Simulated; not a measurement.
CdAu: several calculations on one system

### Relaxation

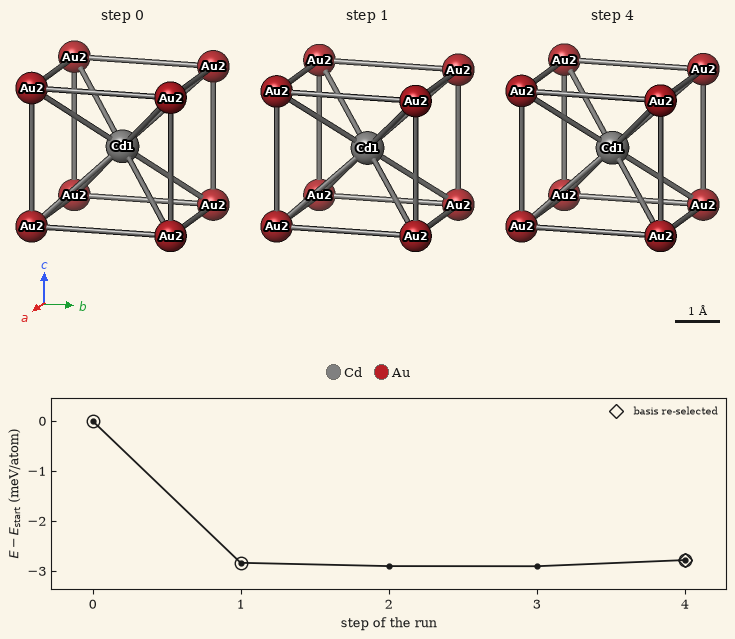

Frames of a relaxation of solid CdAu (set up in P4/mmm), marked on the history of the run. The picture is a ball-and-stick view of the cell of the calculation, seen slightly off an axis.

Case: biaxial strain in the a-b plane of +1.5 %; c and atoms relaxed.

These are results of an electronic-structure code, DFT PBEsol, scalar-relativistic, plane waves, PAW, not measurements. Set-up: plane-wave cutoff 420 eV; k-point mesh 16 × 16 × 16; occupations gaussian; smearing width 0.1 eV; no spin polarisation; cell relaxed at fixed a, b, gamma; force threshold 0.008 eV/Å; at most 40 steps.

Question: What happens along the run?

Answer: The energy falls by 2.8 meV per atom in 3 accepted moves (4 points after the start). All forces vanish by symmetry, so only the cell relaxes. The pressure goes from −2.27 to 0.10 GPa. At 1 point the geometry stayed and the basis and grid were re-selected for the new cell (energy shift of 0.1 meV per atom at most each time). No atom moves by more than 0.005 Å relative to the cell. The drawn cell changes as follows: a = b unchanged at 3.367 Å, c 3.288 → 3.219 Å (−2.1 %); the volume changes by −2.1 %. Some distances before and after: Cd1–Cd1 3.288 → 3.219 Å, Au2–Au2 3.288 → 3.219 Å, Cd1–Au2 2.893 → 2.874 Å. The space group stays P4/mmm (No. 123). Energy changes below include the shifts from bases selected anew. From step 0 to 1: volume −2.5 %, energy −2.8 meV per atom. From step 1 to 4: volume +0.4 %, energy +0.1 meV per atom.

```csv
step,"E − E(0), meV/atom","pressure, GPa","volume, Å³/atom",note
0,0.00,-2.27,18.637,
1,-2.84,0.54,18.178,
2,-2.90,0.06,18.252,
3,-2.90,0.09,18.246,
4,-2.78,0.10,18.246,"same geometry, new basis"
```

### Relaxation

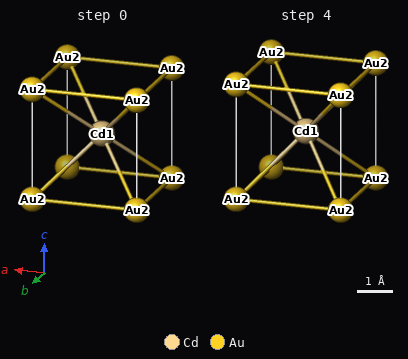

The structure of solid CdAu (set up in P4/mmm) before (left) and after (right) a relaxation, at one scale.

A ball-and-stick model of the cell of the calculation, seen from a free direction.

Case: biaxial strain in the a-b plane of -3.0 %; c and atoms relaxed.

These are results of an electronic-structure code, DFT PBEsol, scalar-relativistic, plane waves, PAW, not measurements.

Input file:
```yaml
crystal:
  lattice:
    - [3.2179061076, 0.0, 0.0]
    - [0.0, 3.2179061076, 0.0]
    - [0.0, 0.0, 3.3771426985]
  atoms:
    - { symbol: Cd, position: [0.5, 0.5, 0.5] }
    - { symbol: Au, position: [0.0, 0.0, 0.0] }
basis:
  ecutwfc: 420
kpoints:
  mp_grid: { grid: [16, 16, 16] }
hamiltonian:
  xc: pbesol
scf:
  occupations: { method: gaussian, width: 0.1 }
output:
  forces: true
  stress: true
  eigenvalues: true
relax:
  adjacent_minimum: "off"
  f_tol: 0.008
  max_steps: 40
  cell: { stress_tol: 0.015, fix: [a, b, gamma] }
```

Run as
```bash
dft run input.yaml --threads 1 --pin off --max-ram 2560MiB --backend cpu --events-out ev --progress --plain --runs-dir out
```

**Describe what moved and what it gained.**

No atom moves by more than 0.005 Å relative to the cell. The drawn cell changes as follows: a = b unchanged at 3.218 Å, c 3.377 → 3.531 Å (+4.6 %); the volume changes by +4.6 %. Among the contacts that change: Cd1–Au2 2.834 → 2.880 Å. The space group stays P4/mmm (No. 123). After 3 accepted moves (4 points after the start) the energy has fallen by 12.9 meV per atom. All forces vanish by symmetry, so only the cell relaxes. Pressure: 5.70 GPa at the start and −0.21 GPa at the end. The SCF was repeated once at an unchanged geometry on a basis and grid sized afresh for the cell, which shifted the energy by 0.2 meV per atom at most. Cost: 88 s on 1 thread of Arm Neoverse V1, with other jobs on the host, peak memory 0.59 GiB.

### A change

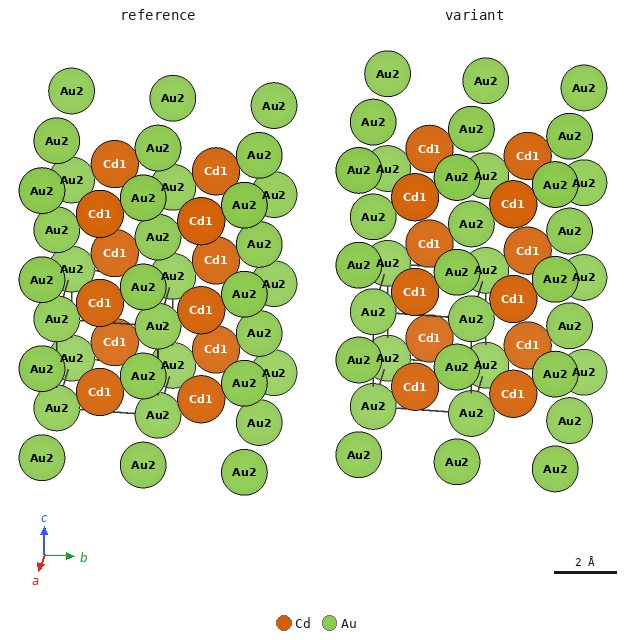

Left: a crystal of CdAu (set up in Pm-3m). Right: the same structure after one change, at the same scale. The picture is a spheres-only view of the cell of the calculation, repeated 2 × 2 × 3 with one cell outlined, seen from a free direction.

The calculation used DFT PBEsol, scalar-relativistic, plane waves, PAW. (plane-wave cutoff 420 eV; k-point mesh 16 × 16 × 16; occupations gaussian; smearing width 0.1 eV; no spin polarisation)

### Which change leads from the left to the right?

Biaxial strain in the a–b plane, −3.0 %, is applied. The c axis and the atoms are relaxed.

### And its effect?

The energy changes by less than 1 meV per atom. Pressure: 0.0 GPa before, −0.2 GPa after. The principal stresses (compression positive) are 0.0 GPa along c and −0.3 GPa across it. Cell: a = b 3.317 → 3.218 Å (−3.0 %), c 3.317 → 3.531 Å (+6.4 %). Volume +0.1 %. No atom moves by more than 0.005 Å relative to the cell. Among the bonded contacts that change: Cd–Cd 3.317 → 3.218 to 3.531 Å, Au–Au 3.317 → 3.218 to 3.531 Å, Au–Cd 2.873 → 2.880 Å. The space group (tolerance 0.01 Å) goes from Pm-3m (No. 221) to P4/mmm (No. 123).
